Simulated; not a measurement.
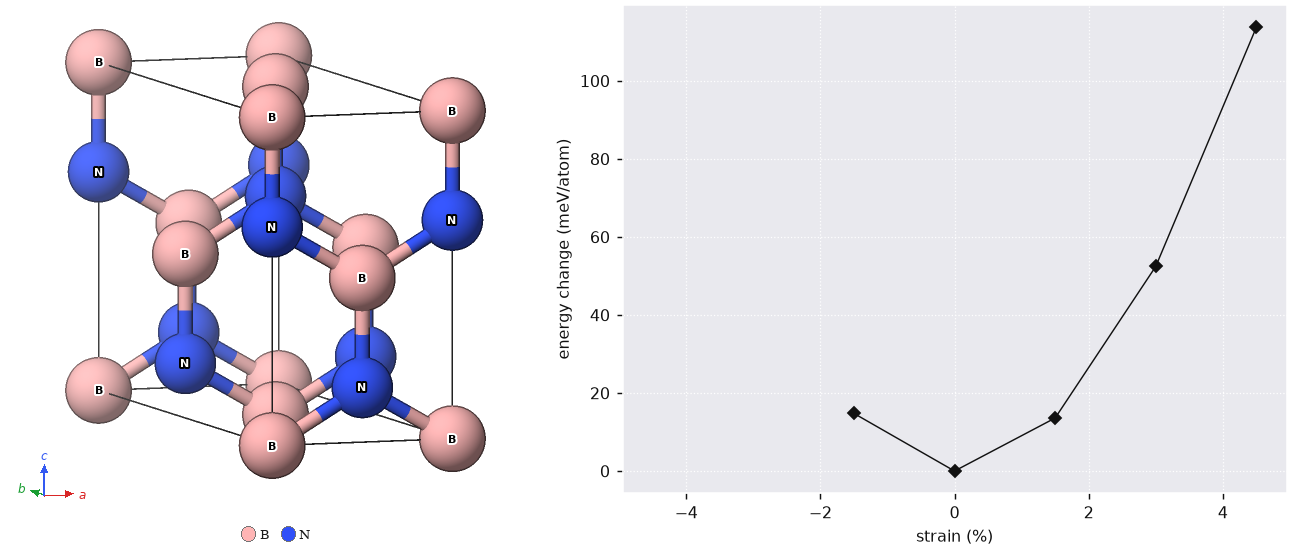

Plotted: energy change against strain for BN, space group Fmm2 (No. 42). The cell is drawn beside the plot.

Cell as given: a = 2.502 Å, b = 6.965 Å, c = 4.329 Å, α = 90.00°, β = 90.00°, γ = 90.00°; 8 atoms.

Computed with an electronic-structure code: energy, stress and cell of a relaxed crystal along a series of strains, atoms and what the cell freedom names relaxed within the symmetry; plane waves with PAW datasets, Γ-centred k mesh; energies extrapolated to zero smearing. Level: r2SCAN, no spin polarisation.

- wave cutoff: 500 eV
- k mesh: 10×4×6
- occupations: Gaussian
- smearing width: 0.02 eV
- strain kind: isotropic
- cell freedom: cell held, all vectors scaled

The points at strain −4.5 % and −3.0 % are left out of the plot. What values does the calculation give there?

```tsv
strain (%)	energy change (meV/atom)
-4.5	143
-3.0	61
```

Time and hardware: 7 timed runs behind this (inputs of 8 atoms) took 17 to 63 s of wall time each (median 50 s), on one thread of Intel Xeon Platinum 8375C (Ice Lake) or Intel Xeon at 2.7 GHz. The hosts were shared, and the program was a development build.
